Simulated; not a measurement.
A series of calculations on Ta$_{2}$O$_{5}$

### Relaxation

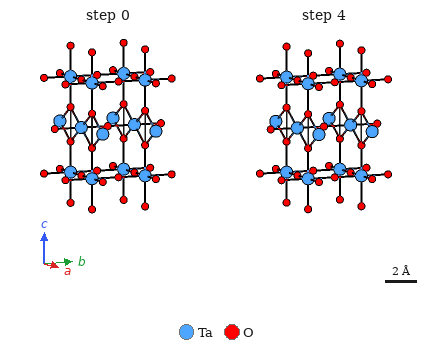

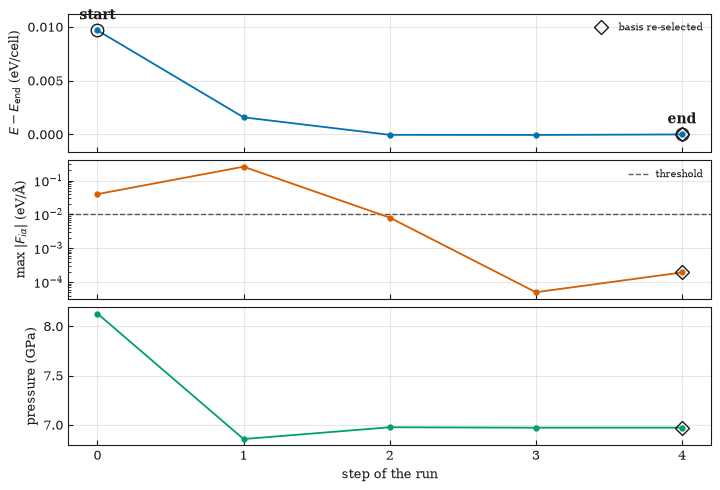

First and last geometry of a relaxation of solid Ta2O5 (set up in Pmmm), with the history of the run. Style: ball-and-stick. Shown: the cell of the calculation, slightly off an axis.

Case: volume × 0.97, shape and atoms relaxed.

Theory: DFT r2SCAN, scalar-relativistic, plane waves, PAW.

Input file:
```yaml
crystal:
  lattice:
    - [3.6286960673, 0.0, 0.0]
    - [0.0, 3.8184606828, 0.0]
    - [0.0, 0.0, 6.3914807886]
  atoms:
    - { symbol: Ta, position: [0.5, 0.0, 0.5] }
    - { symbol: Ta, position: [0.0, 0.0, 0.0] }
    - { symbol: O, position: [0.0, 0.0, 0.3203314013] }
    - { symbol: O, position: [0.0, 0.0, 0.6796685987] }
    - { symbol: O, position: [0.5, 0.5, 0.5] }
    - { symbol: O, position: [0.5, 0.0, 0.0] }
    - { symbol: O, position: [0.0, 0.5, 0.0] }
basis:
  ecutwfc: 500
kpoints:
  mp_grid: { grid: [8, 8, 4] }
hamiltonian:
  xc: r2scan
scf:
  occupations: { method: gaussian, width: 0.02 }
output:
  forces: true
  stress: true
  eigenvalues: true
relax:
  adjacent_minimum: "off"
  f_tol: 0.01
  max_steps: 30
  cell: { stress_tol: 0.1, fix: [volume] }
```

Launched with:
```bash
dft run input.yaml --threads 2 --pin off --max-ram 5120MiB --backend cpu --events-out ev --progress --plain --runs-dir out
```

Q: Read the history and describe the run.

A: It converged. No atom moves by more than 0.005 Å relative to the cell. The drawn cell changes at constant volume: a 3.629 → 3.646 Å (+0.5 %), b 3.818 → 3.830 Å (+0.3 %), c 6.391 → 6.342 Å (−0.8 %). Some distances before and after: Ta2–O3 2.047 → 2.035 Å, Ta2–O6 1.814 → 1.823 Å, Ta1–O5 1.909 → 1.915 Å. The space group stays Pmmm (No. 47). The energy falls by 9.7 meV per cell of the calculation in 3 accepted moves (4 points after the start). The largest force component goes from 0.04 to 0.00019 eV/Å. The pressure goes from 8.13 to 6.97 GPa. At 1 point the geometry stayed and the basis and grid were re-selected for the new cell (energy shift of less than 0.05 meV per cell of the calculation at most each time).

```json
{"step": "0", "E − E(0), meV/atom": "0.00", "largest force component, eV/Å": "0.0398", "pressure, GPa": "8.13", "note": ""}
{"step": "1", "E − E(0), meV/atom": "-1.16", "largest force component, eV/Å": "0.2573", "pressure, GPa": "6.86", "note": ""}
{"step": "2", "E − E(0), meV/atom": "-1.39", "largest force component, eV/Å": "0.0081", "pressure, GPa": "6.98", "note": ""}
{"step": "3", "E − E(0), meV/atom": "-1.39", "largest force component, eV/Å": "0.0001", "pressure, GPa": "6.97", "note": ""}
{"step": "4", "E − E(0), meV/atom": "-1.38", "largest force component, eV/Å": "0.0002", "pressure, GPa": "6.97", "note": "same geometry, new basis"}
```

### Relaxation

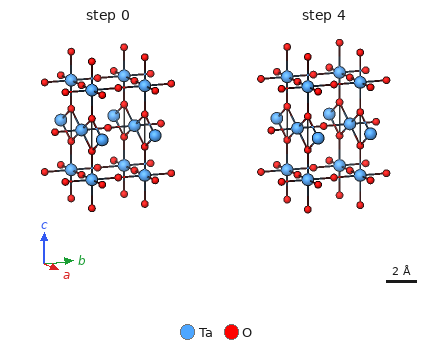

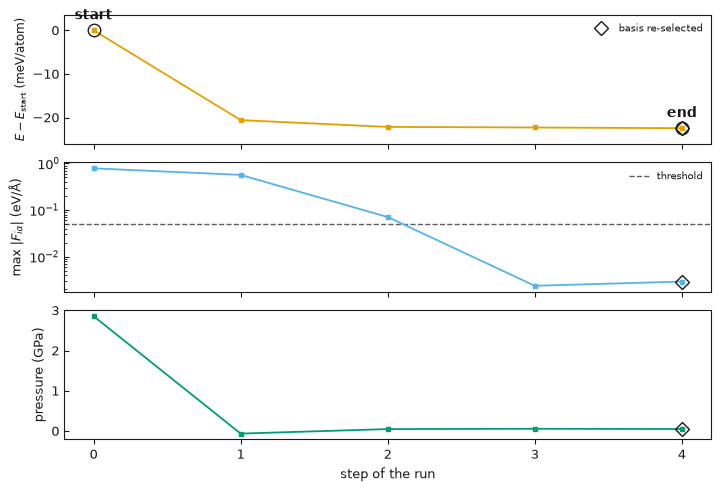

First and last geometry of a relaxation of solid Ta$_{2}$O$_{5}$ (set up in Pmmm) (coarse preliminary run), with the history of the run. Style: ball-and-stick. Shown: the cell of the calculation, slightly off an axis.

The calculation used an electronic-structure code, DFT r2SCAN, scalar-relativistic, plane waves, PAW.

Input
```yaml
crystal:
  lattice:
    - [3.677, 0.0, 0.0]
    - [0.0, 3.897, 0.0]
    - [0.0, 0.0, 6.217]
  atoms:
    - { symbol: Ta, position: [0.5, 0.0, 0.5] }
    - { symbol: Ta, position: [0.0, 0.0, 0.0] }
    - { symbol: O, position: [0.0, 0.0, 0.319] }
    - { symbol: O, position: [0.0, 0.0, 0.681] }
    - { symbol: O, position: [0.5, 0.5, 0.5] }
    - { symbol: O, position: [0.5, 0.0, 0.0] }
    - { symbol: O, position: [0.0, 0.5, 0.0] }
basis:
  ecutwfc: 500
kpoints:
  mp_grid: { grid: [6, 6, 4] }
hamiltonian:
  xc: r2scan
scf:
  occupations: { method: gaussian, width: 0.1 }
output:
  forces: true
  stress: true
  eigenvalues: true
relax:
  adjacent_minimum: "off"
  f_tol: 0.05
  max_steps: 80
  cell: { stress_tol: 0.5 }
```

Command:
```bash
dft run input.yaml --threads 2 --pin off --max-ram 5120MiB --backend cpu --events-out ev --progress --plain --runs-dir out
```

Q: Read the history and describe the run.

A: It converged. The largest moves relative to the cell, 0.009 Å, are those of O3 and O4. O4 goes along −c. Ta stays in place. Cell: a 3.677 → 3.666 Å (−0.3 %), b 3.897 → 3.857 Å (−1.0 %), c 6.217 → 6.456 Å (+3.8 %). Volume +2.5 %. Near-neighbour distances that change, for instance: Ta2–O3 1.983 → 2.068 Å, Ta1–O5 1.948 → 1.929 Å, Ta1–O3 2.156 → 2.169 Å, Ta2–O6 1.839 → 1.833 Å. The space group stays Pmmm (No. 47). Over 3 accepted moves (4 points after the start) the energy falls by 22.4 meV per atom. The largest force component goes from 0.79 to 0.0029 eV/Å. The pressure goes from 2.86 to 0.05 GPa. The SCF was repeated once at an unchanged geometry on a basis and grid sized afresh for the cell, which shifted the energy by 0.2 meV per atom at most. The run took 46 s on 2 threads of Intel(R) Xeon(R) Platinum 8259CL CPU @ 2.50GHz (Skylake/Cascade Lake) (shared host), peak memory 0.67 GiB.

### A change

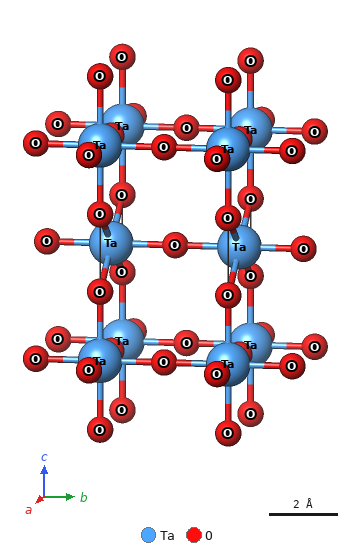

Reference structure: a crystal of Ta2O5 (set up in Pmmm). A ball-and-stick model of the cell of the calculation, seen slightly off an axis.

All numbers below come from DFT r2SCAN, scalar-relativistic, plane waves, PAW. Set-up: plane-wave cutoff 500 eV; k-point mesh 8 × 8 × 4; occupations gaussian; smearing width 0.02 eV; no spin polarisation.

The variant: The volume is changed by +10.0 %. The cell's shape and the atoms are relaxed at that volume.

The input:
```yaml
crystal:
  lattice:
    - [3.7485113122, 0.0, 0.0]
    - [0.0, 3.9555418187, 0.0]
    - [0.0, 0.0, 6.7732413321]
  atoms:
    - { symbol: Ta, position: [0.5, 0.0, 0.5] }
    - { symbol: Ta, position: [0.0, 0.0, 0.0] }
    - { symbol: O, position: [0.0, 0.0, 0.3197696334] }
    - { symbol: O, position: [0.0, 0.0, 0.6802303666] }
    - { symbol: O, position: [0.5, 0.5, 0.5] }
    - { symbol: O, position: [0.5, 0.0, 0.0] }
    - { symbol: O, position: [0.0, 0.5, 0.0] }
basis:
  ecutwfc: 500
kpoints:
  mp_grid: { grid: [8, 8, 4] }
hamiltonian:
  xc: r2scan
scf:
  occupations: { method: gaussian, width: 0.02 }
output:
  forces: true
  stress: true
  eigenvalues: true
relax:
  adjacent_minimum: "off"
  f_tol: 0.01
  max_steps: 30
  cell: { stress_tol: 0.1, fix: [volume] }
```

Launched with:
```bash
dft run input.yaml --threads 2 --pin off --max-ram 5120MiB --backend cpu --events-out ev --progress --plain --runs-dir out
```

What is the effect?

Answer. It costs 72.5 meV per atom. Pressure: 0.0 GPa before, −16.2 GPa after. Cell: a 3.666 → 3.724 Å (+1.6 %), b 3.857 → 3.936 Å (+2.0 %), c 6.457 → 6.850 Å (+6.1 %). Volume +10.0 %. No atom moves by more than 0.005 Å relative to the cell. Some distances before and after: O–Ta 2.068 → 2.191 Å, O–Ta 2.169 → 2.234 Å, O–Ta 1.929 → 1.968 Å, O–Ta 1.833 → 1.862 Å. The space group stays Pmmm (No. 47).

Drawn alike, the variant:

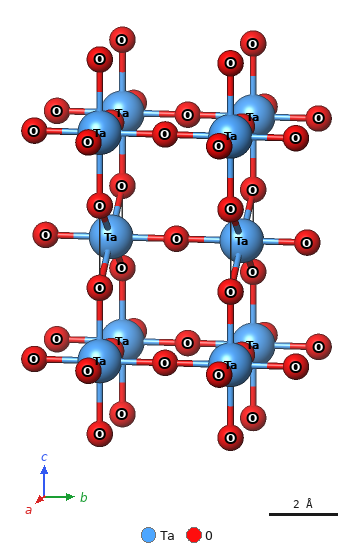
